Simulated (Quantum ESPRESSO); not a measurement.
# InSe (R3m) in Quantum ESPRESSO: reference runs

How does InSe come out in PBE? The cell is run as given.

Program: Quantum ESPRESSO 7.5. These are calculated values, not measurements. Logs are shortened: lines on timing, memory, paths and dates and some standing lists are left out, and cuts for length are marked.

**What was measured.**

From “The Interaction of Hydrogen with the van der Waals Crystal γ-InSe”, 2020, pmc:7321205, for a bulk crystal of InSe at 300 K: band gap 1.25 eV.

The runs below are set against these values where they give the same quantity.

## (1) Starting point

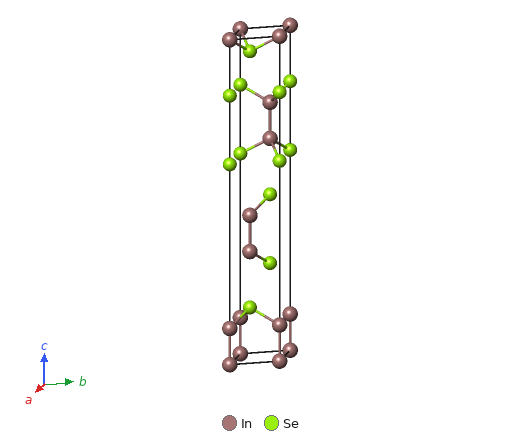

The structure, seen slightly off an axis (indium brown, selenium green).

## (2) Single point, PBE

pw.in

```
&CONTROL
  calculation = 'scf'
  prefix = 'pwscf'
  outdir = './tmp'
  pseudo_dir = './pseudo'
  tprnfor = .true.
  tstress = .true.
  disk_io = 'low'
/
&SYSTEM
  ibrav = 0
  nat = 4
  ntyp = 2
  ecutwfc = 55
  ecutrho = 440
  nbnd = 27
  occupations = 'smearing'
  smearing = 'fd'
  degauss = 0.00367493
/
&ELECTRONS
  conv_thr = 8d-10
  electron_maxstep = 120
  mixing_beta = 0.5
/
ATOMIC_SPECIES
In   114.8180 In.pbe-dn-rrkjus_psl.0.2.2.UPF
Se    78.9710 Se_pbe_v1.uspp.F.UPF
CELL_PARAMETERS angstrom
   2.0000000000    1.1547005384    8.4400000000
  -2.0000000000    1.1547005384    8.4400000000
   0.0000000000   -2.3094010768    8.4400000000
ATOMIC_POSITIONS crystal
In     0.8886000000    0.8886000000    0.8886000000
In     0.0000000000    0.0000000000    0.0000000000
Se     0.1719000000    0.1719000000    0.1719000000
Se     0.3835000000    0.3835000000    0.3835000000
K_POINTS automatic
8 8 8 0 0 0
```

pp_density.in

```
&INPUTPP
  prefix = 'pwscf'
  outdir = './tmp'
  filplot = 'density.dat'
  plot_num = 0
/
&PLOT
  nfile = 1
  filepp(1) = 'density.dat'
  iflag = 3
  output_format = 6
  fileout = 'density.cube'
/
```

pp_potential.in

```
&INPUTPP
  prefix = 'pwscf'
  outdir = './tmp'
  filplot = 'potential.dat'
  plot_num = 11
/
&PLOT
  nfile = 1
  filepp(1) = 'potential.dat'
  iflag = 3
  output_format = 6
  fileout = 'potential.cube'
/
```

Potentials or basis: SSSP 1.3 efficiency PBE.

Run with:

```bash
> OMP_NUM_THREADS=1 mpirun -n 2 pw.x -nk 2 -in pw.in > pw.out
> OMP_NUM_THREADS=1 mpirun -n 1 pp.x -in pp_density.in > pp_density.out
> OMP_NUM_THREADS=1 mpirun -n 1 pp.x -in pp_potential.in > pp_potential.out
```

pw.out:

```text
This program is part of the open-source Quantum ESPRESSO suite
     for quantum simulation of materials; please cite
         "P. Giannozzi et al., J. Phys.:Condens. Matter 21 395502 (2009);
         "P. Giannozzi et al., J. Phys.:Condens. Matter 29 465901 (2017);
         "P. Giannozzi et al., J. Chem. Phys. 152 154105 (2020);
     in publications or presentations arising from this work. More details at

     file In.pbe-dn-rrkjus_psl.0.2.2.UPF: wavefunction(s)  5S renormalized
     Message from routine setup:
     using ibrav=0 with symmetry is DISCOURAGED, use correct ibrav instead

     K-points division:     npool     =       2
     Subspace diagonalization in iterative solution of the eigenvalue problem:
     a serial algorithm will be used

     G-vector sticks info
     --------------------
     sticks:   dense  smooth     PW     G-vecs:    dense   smooth      PW
     Sum        4263    2125    651               122921    43479    7505

     Using Slab Decomposition

     bravais-lattice index     =            0
     lattice parameter (alat)  =      16.5356  a.u.
     unit-cell volume          =     789.2047 (a.u.)^3
     number of atoms/cell      =            4
     number of atomic types    =            2
     number of electrons       =        38.00
     number of Kohn-Sham states=           27
     kinetic-energy cutoff     =      55.0000  Ry
     charge density cutoff     =     440.0000  Ry
     scf convergence threshold =      8.0E-10
     mixing beta               =       0.5000
     number of iterations used =            8  plain     mixing
     Exchange-correlation= SLA  PW   PBE  PBE
                           (   1   4   3   4   0   0   0)

     celldm(1)=  16.535582  celldm(2)=   0.000000  celldm(3)=   0.000000
     celldm(4)=   0.000000  celldm(5)=   0.000000  celldm(6)=   0.000000

     crystal axes: (cart. coord. in units of alat)
               a(1) = (   0.228565   0.131962   0.964544 )
               a(2) = (  -0.228565   0.131962   0.964544 )
               a(3) = (   0.000000  -0.263924   0.964544 )

     reciprocal axes: (cart. coord. in units 2 pi/alat)
               b(1) = (  2.187563  1.262990  0.345587 )
               b(2) = ( -2.187563  1.262990  0.345587 )
               b(3) = (  0.000000 -2.525981  0.345587 )

     PseudoPot. # 1 for In read from file:
     In.pbe-dn-rrkjus_psl.0.2.2.UPF
     Pseudo is Ultrasoft + core correction, Zval = 13.0
     Generated using "atomic" code by A. Dal Corso  v.5.0.99 svn rev. 10869
     Using radial grid of 1241 points,  6 beta functions with:
                l(1) =   0
                l(2) =   0
                l(3) =   1
                l(4) =   1
                l(5) =   2
                l(6) =   2
     Q(r) pseudized with 0 coefficients

     PseudoPot. # 2 for Se read from file:
     Se_pbe_v1.uspp.F.UPF
     Pseudo is Ultrasoft + core correction, Zval =  6.0
     Generated by new atomic code, or converted to UPF format
     Using radial grid of  877 points,  6 beta functions with:
                l(1) =   0
                l(2) =   0
                l(3) =   1
                l(4) =   1
                l(5) =   2
                l(6) =   2
     Q(r) pseudized with  8 coefficients,  rinner =    1.300   1.300   1.300
                                                       1.300   1.300

     atomic species   valence    mass     pseudopotential
     In               13.00   114.81800     In( 1.00)
     Se                6.00    78.97100     Se( 1.00)

      6 Sym. Ops. (no inversion) found

   Cartesian axes

     site n.     atom                  positions (alat units)
         1        In     tau(   1) = (  -0.0000000   0.0000000   2.5712801  )
         2        In     tau(   2) = (   0.0000000   0.0000000   0.0000000  )
         3        Se     tau(   3) = (  -0.0000000   0.0000000   0.4974151  )
         4        Se     tau(   4) = (  -0.0000000  -0.0000000   1.1097073  )

     number of k points=    65  Fermi-Dirac smearing, width (Ry)=  0.0037
                       cart. coord. in units 2pi/alat
        k(    1) = (   0.0000000   0.0000000   0.0000000), wk =   0.0039062
        k(    2) = (   0.0000000  -0.3157476   0.0431983), wk =   0.0234375
        k(    3) = (   0.0000000  -0.6314951   0.0863967), wk =   0.0234375
        k(    4) = (   0.0000000  -0.9472427   0.1295950), wk =   0.0234375
        k(    5) = (   0.0000000   1.2629903  -0.1727933), wk =   0.0117188
        k(    6) = (  -0.2734454  -0.1578738   0.0863967), wk =   0.0234375
[... 57 lines left out ...]
        k(   64) = (   1.9141179   0.7893689  -0.1727933), wk =   0.0234375
        k(   65) = (   0.0000000   0.0000000  -0.5183799), wk =   0.0039062

     Dense  grid:   122921 G-vectors     FFT dimensions: ( 120, 120, 120)

     Smooth grid:    43479 G-vectors     FFT dimensions: (  80,  80,  80)

     Initial potential from superposition of free atoms

     starting charge      37.9924, renormalised to      38.0000
     Starting wfcs are   26 randomized atomic wfcs +    1 random wfcs

     Self-consistent Calculation

     iteration #  1     ecut=    55.00 Ry     beta= 0.50
     Davidson diagonalization with overlap
     ethr =  1.00E-02,  avg # of iterations =  5.6

     Threshold (ethr) on eigenvalues was too large:
     Diagonalizing with lowered threshold

     Davidson diagonalization with overlap
     ethr =  3.94E-04,  avg # of iterations =  3.5

     total energy              =    -376.98962826 Ry
     estimated scf accuracy    <       0.14407672 Ry

     iteration #  2     ecut=    55.00 Ry     beta= 0.50
     Davidson diagonalization with overlap
     ethr =  3.79E-04,  avg # of iterations =  4.3

     total energy              =    -377.00507780 Ry
     estimated scf accuracy    <       0.13973674 Ry

     iteration #  3     ecut=    55.00 Ry     beta= 0.50
     Davidson diagonalization with overlap
     ethr =  3.68E-04,  avg # of iterations =  2.0

     total energy              =    -377.03447302 Ry
     estimated scf accuracy    <       0.01180849 Ry
[... 40 lines left out ...]
     total energy              =    -377.03629250 Ry
     estimated scf accuracy    <       0.00000002 Ry

     iteration # 10     ecut=    55.00 Ry     beta= 0.50
     Davidson diagonalization with overlap
     ethr =  4.25E-11,  avg # of iterations =  3.2

     total energy              =    -377.03629250 Ry
     estimated scf accuracy    <          1.2E-09 Ry

     iteration # 11     ecut=    55.00 Ry     beta= 0.50
     Davidson diagonalization with overlap
     ethr =  3.14E-12,  avg # of iterations =  4.7

     End of self-consistent calculation

          k = 0.0000 0.0000 0.0000 (  5455 PWs)   bands (ev):

    -8.5917  -8.4188  -8.4188  -8.3423  -8.3423  -8.3217  -8.3217  -8.1605
    -8.1605  -8.1588  -7.3514  -6.9555  -0.0774   2.7719   4.7021   4.9087
     4.9087   5.0017   5.0017   7.9076   8.3107  10.6114  10.6114  11.4014
    11.7034  11.7034  13.7684

          k = 0.0000-0.3157 0.0432 (  5425 PWs)   bands (ev):

    -8.5968  -8.4743  -8.4157  -8.4102  -8.3312  -8.3259  -8.3141  -8.1932
    -8.1617  -8.1023  -7.1755  -6.8084   0.0348   2.4995   3.9176   4.5208
     4.7114   4.8357   5.1051   8.2516   8.9940   9.9159  10.7643  11.0509
    11.7537  12.0527  13.3881

          k = 0.0000-0.6315 0.0864 (  5427 PWs)   bands (ev):

    -8.6503  -8.5314  -8.5250  -8.4122  -8.3360  -8.3046  -8.2917  -8.2092
    -8.1640  -8.0522  -6.7578  -6.4510   0.2291   1.7231   2.7321   4.1700
     4.3183   4.4546   5.2098   8.2397   8.4127  10.2632  10.4570  10.9786
    12.6181  12.6794  12.9503
[... 262 lines left out ...]
    -8.7405  -8.6576  -8.5227  -8.4211  -8.3412  -8.2759  -8.2642  -8.2178
    -8.1697  -8.0080  -6.0116  -5.9843  -0.0807   0.6319   2.8340   3.4882
     3.5895   3.7259   4.6798   7.9689   8.3737   9.8554  10.3670  10.4234
    12.5453  13.5732  13.8985

          k = 1.3672 0.1579-0.2160 (  5458 PWs)   bands (ev):

    -8.7503  -8.6673  -8.5209  -8.4337  -8.3258  -8.2812  -8.2774  -8.2039
    -8.1817  -8.0037  -5.8838  -5.8367  -0.0337   0.6499   2.3129   2.7322
     3.5985   3.9733   4.5099   7.9895   8.5149   9.7421  10.6745  11.5304
    12.3385  13.3357  13.9583

          k = 1.3672-0.1579-0.1728 (  5446 PWs)   bands (ev):

    -8.7530  -8.6643  -8.5212  -8.4335  -8.3258  -8.2812  -8.2775  -8.2033
    -8.1821  -8.0036  -5.9141  -5.8062  -0.0450   0.6832   2.4183   2.5984
     3.3662   4.0985   4.6400   8.2399   8.5179   9.4395  10.5901  11.5643
    12.3155  13.1870  14.2718

          k = 1.0938 0.6315-0.2160 (  5435 PWs)   bands (ev):

    -8.7494  -8.6616  -8.5227  -8.4136  -8.3496  -8.2682  -8.2536  -8.2255
    -8.1649  -8.0059  -6.0273  -5.9618  -0.1655   0.4565   2.9292   3.6474
     3.7286   4.1405   4.6510   7.5078   8.0627   9.5532   9.9180  10.6611
    13.0879  13.3134  13.9412

          k = 1.0938 0.3157-0.1728 (  5451 PWs)   bands (ev):

    -8.7442  -8.6535  -8.5231  -8.4210  -8.3413  -8.2759  -8.2642  -8.2173
    -8.1697  -8.0079  -6.0628  -5.9323  -0.0335   0.5852   2.6742   3.3115
     3.5751   4.0813   4.8348   7.9031   8.1948   9.8517  10.2803  10.4866
    12.5198  13.4119  14.0808
[... 129 lines left out ...]
    -8.6211  -8.5145  -8.5111  -8.4147  -8.3307  -8.3142  -8.3013  -8.2063
    -8.1643  -8.0640  -6.7740  -6.6732   0.3373   1.9356   3.2267   3.5301
     4.1883   4.4930   5.8226   8.2975   9.2143   9.9498  10.7231  10.7884
    11.7063  13.0399  13.2607

          k = 0.0000 0.0000-0.5184 (  5384 PWs)   bands (ev):

    -8.5914  -8.4189  -8.4189  -8.3421  -8.3421  -8.3217  -8.3217  -8.1669
    -8.1604  -8.1604  -7.2132  -7.1014   0.2715   1.8771   4.8409   4.8409
     5.0758   5.0758   6.2132   6.6496   8.3727  10.5291  10.5291  11.8275
    11.8275  11.8838  14.2576

     the Fermi energy is     6.4436 ev

!    total energy              =    -377.03629250 Ry
     estimated scf accuracy    <          8.4E-11 Ry
     smearing contrib. (-TS)   =      -0.00000273 Ry
     internal energy E=F+TS    =    -377.03628978 Ry

     The total energy is F=E-TS. E is the sum of the following terms:
     one-electron contribution =    -147.56160317 Ry
     hartree contribution      =     100.05189567 Ry
     xc contribution           =    -154.74826602 Ry
     ewald contribution        =    -174.77831626 Ry

     convergence has been achieved in  11 iterations

     Forces acting on atoms (cartesian axes, Ry/au):

     atom    1 type  1   force =    -0.00000000   -0.00000000    0.01516775
     atom    2 type  1   force =    -0.00000000   -0.00000000   -0.01457327
     atom    3 type  2   force =     0.00000000   -0.00000000   -0.01071847
     atom    4 type  2   force =    -0.00000000    0.00000000    0.01012400

     Total force =     0.025687     Total SCF correction =     0.000044

     Computing stress (Cartesian axis) and pressure

          total   stress  (Ry/bohr**3)                   (kbar)     P=       27.95
   0.00021925   0.00000000  -0.00000000           32.25        0.00       -0.00
   0.00000000   0.00021925   0.00000000            0.00       32.25        0.00
   0.00000000   0.00000000   0.00013157            0.00        0.00       19.35

=------------------------------------------------------------------------------=
   JOB DONE.
=------------------------------------------------------------------------------=
```

It took 7.6 min on 2 MPI ranks of Arm Neoverse V1, shared host; peak memory 0.98 GiB.

Results:

| Item | Value |
| --- | --- |
| Free energy | -5129.8401 eV |
| Pressure | 2.8 GPa |
| Largest force | 0.390 eV/Å |
| Band gap on the k mesh | 0.44 eV, direct |

Forces on the atoms (eV/Å):
```
In   0.000  0.000  0.390
In   0.000  0.000 -0.375
Se   0.000  0.000 -0.276
Se   0.000  0.000  0.260
```

Stress tensor (GPa, compression positive):
```
3.23 0.00 0.00
0.00 3.23 0.00
0.00 0.00 1.94
```

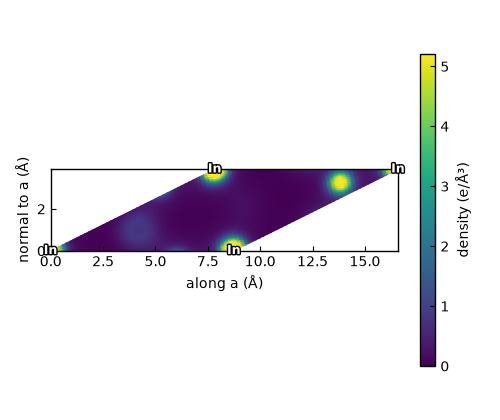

Electron density as the program wrote it (valence pseudo-density) in the ac plane at y = 0.000 (fractional), which holds In.

Caveat: spin-orbit coupling is left out, which moves the levels of the heavy elements.

## (3) Comparison with measurements

Step 2. A measured gap of InSe is 1.25 eV (300 K; “The Interaction of Hydrogen with the van der Waals Crystal γ-InSe”, 2020, pmc:7321205); the calculated 0.44 eV misses it by -0.81 eV. Spin-orbit coupling on In, Se is left out. The value is that of PBE on a finite k mesh, which can miss the band edges, without temperature or zero-point motion. Semilocal functionals fall short of measured gaps as a rule.
